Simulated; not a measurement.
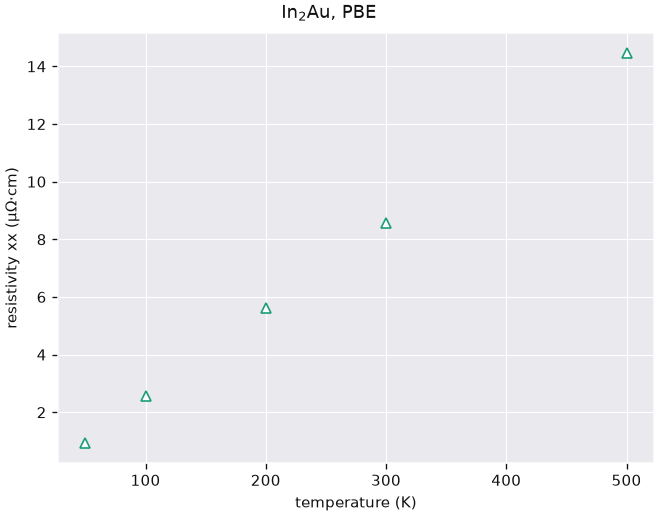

Plotted: resistivity xx against temperature for In₂Au, space group Fm-3m (No. 225).

Starting cell:
```xyz
3
Lattice="0.0000 3.3453 3.3453 3.3453 0.0000 3.3453 3.3453 3.3453 0.0000" Properties=species:S:1:pos:R:3 pbc="T T T"
In    1.6726    1.6726    1.6726
In    5.0179    5.0179    5.0179
Au    0.0000    0.0000    0.0000
```

Computed with an electronic-structure code: plane-wave density functional theory, PAW datasets, Methfessel-Paxton smearing 0.2 eV: resistivity and Hall coefficient from the Boltzmann equation with scattering by harmonic phonons alone, displaced supercell. Level: PBE, no spin polarisation.

- PAW set: soft_2
- wave cutoff: 420 eV
- k mesh: 10×10×10
- supercell: (2, 2, 2)
- fine mesh: 20×20×20

The resistivity zz equals the resistivity xx.

From this curve and the settings, what does the calculation give for the Hall coefficient at the same points?

The Hall coefficient goes from 12.82 ×10⁻¹¹ m³/C at temperature 50 K to 8.34 ×10⁻¹¹ m³/C at 500 K, not monotonically, with a low of 8.29 ×10⁻¹¹ m³/C at 300 K.

```tsv
temperature (K)	Hall coefficient (×10⁻¹¹ m³/C)
50	12.82
100	9.44
200	8.48
300	8.29
500	8.34
```

Limits of the calculation: no spin-orbit coupling, which matters for these elements; not converged in the fine mesh; small supercell, couplings not converged in it.

Cost: the PBE phonon run behind this took 3.4 min (wall time) on 8 threads of Arm Neoverse V1, with a peak memory of 6.1 GiB. The command was `dft run input.yaml --threads 8 --pin off --max-ram 15360MiB --backend cpu --events-out ev --progress --plain --runs-dir out`. The host was shared, so the time is rough. The program was a development build.
